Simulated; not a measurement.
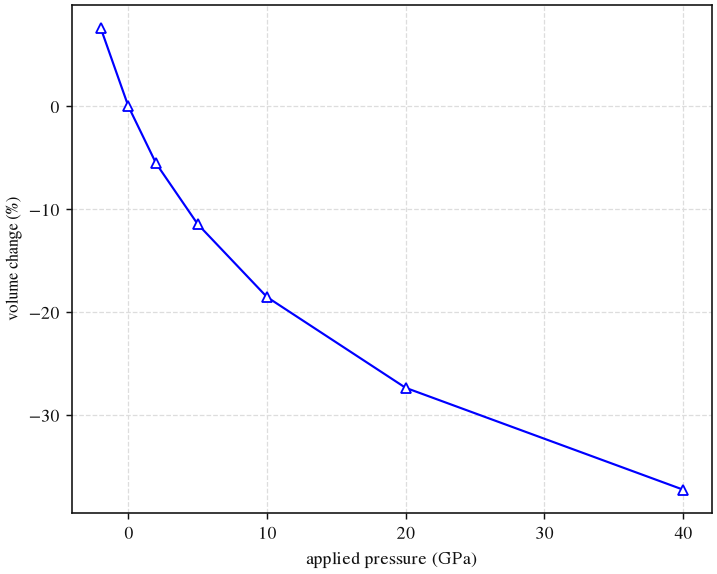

The picture above shows the volume change against applied pressure for CaCd, space group Pm-3m (No. 221).

Structure:
```xyz
2
Lattice="3.8482 0.0000 0.0000 0.0000 3.8482 0.0000 0.0000 0.0000 3.8482" Properties=species:S:1:pos:R:3 pbc="T T T"
Ca    0.0000    0.0000    0.0000
Cd    1.9241    1.9241    1.9241
```

Computed with an electronic-structure code: volume, enthalpy and cell of a crystal along a series of hydrostatic pressures at zero temperature, keeping its symmetry; changes are against the given cell; the k mesh follows the cell and the gap; plane waves with PAW datasets, Γ-centred k mesh; energies extrapolated to zero smearing. Level: PBE, no spin polarisation.

```json
{"setting": "wave cutoff", "value": "420 eV"}
{"setting": "occupations", "value": "Gaussian"}
{"setting": "k mesh at zero pressure", "value": "12×12×12"}
{"setting": "smearing width at zero pressure", "value": "0.1 eV"}
```

From this curve and the settings, what does the calculation give for the change of a and enthalpy change at the same points?

The change of a falls from 2.48 % at applied pressure −2 GPa to −14.39 % at 40 GPa. The enthalpy change rises from −0.37 eV/atom at applied pressure −2 GPa to 5.34 eV/atom at 40 GPa.

```csv
applied pressure (GPa),change of a (%),enthalpy change (eV/atom)
-2,2.48,-0.37
0,0.00,0.00
2,-1.89,0.35
5,-3.97,0.83
10,-6.61,1.59
20,-10.11,2.95
40,-14.39,5.34
```

Run times: 7 timed runs behind this (inputs of 2 atoms) took 12 to 22 s of wall time each (median 15 s), on one thread of Arm Neoverse V1 (where recorded). Of these: PBE cell relaxation, 22 s. Launch command of the longest: `dft run input.yaml --threads 1 --pin off --max-ram 2560MiB --backend cpu --events-out ev --progress --plain --runs-dir out`. Some hosts were shared with other jobs. The program was a development build.
